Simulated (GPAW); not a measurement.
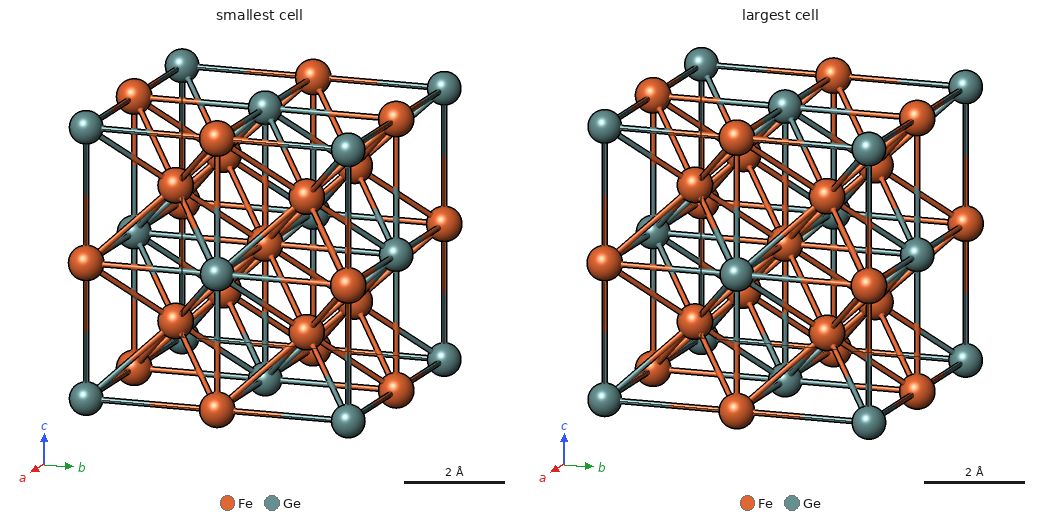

Fe3Ge, D0₃ (BiF₃ or Fe₃Al type), space group Fm-3m (No. 225), relaxed (cell and atoms, zero pressure) with five choices of dispersion term on top of PBEsol; the smallest and the largest of the relaxed conventional cells are drawn to one scale (sticks follow a distance rule). The start was a structure listed in the Materials Project. It needn't be the stable form of this composition.

Alike in all runs: GPAW 26.7.0; functional PBEsol; potentials PAW data sets generated in the run's folder for this functional; cutoff 600 eV; k mesh 7 × 7 × 7 on the run's cell of 4 atoms; occupations fermi-dirac, width 0.05 eV; collinear spin, ferromagnetic start; no spin-orbit coupling. All runs are metallic.

```tsv
level	volume (Å³/atom)	a (Å)	moment (μB/atom)
D4	11.14	5.628	1.27
none	11.30	5.654	1.28
D3	11.06	5.614	1.27
D3(BJ)-ATM	?	?	?
D3(BJ)	11.03	5.609	1.26
```

**What does D3(BJ)-ATM give?**

Volume 11.09 Å³/atom; a 5.619 Å; moment 1.27 μB/atom. That is between D3 and D4 in volume.

**Order the levels by the relaxed volume, smallest first.**

D3(BJ) (11.03 Å³/atom), D3 (11.06 Å³/atom), D3(BJ)-ATM (11.09 Å³/atom), D4 (11.14 Å³/atom), none (11.30 Å³/atom). Rows within a few tenths of a per cent can't be told apart.

Caveat: each step starts from the last one's moments, so a moment once lost doesn't come back; the grids may change between steps; pairwise dispersion terms can overbind metals strongly.

Time and hardware: 5 timed runs behind this (inputs of 4 atoms) took 5.3 to 9.5 min of wall time each (median 5.6 min), on one thread of Intel Xeon Platinum 8259CL (Skylake/Cascade Lake). Of these: PBEsol+D3(BJ) cell relaxation, 5.3 min; PBEsol+D3 cell relaxation, 5.4 min; PBEsol cell relaxation, 5.6 min; PBEsol+D4 cell relaxation, 9.5 min. Each time covers all that its run computed. The hosts were shared, so the times are rough.
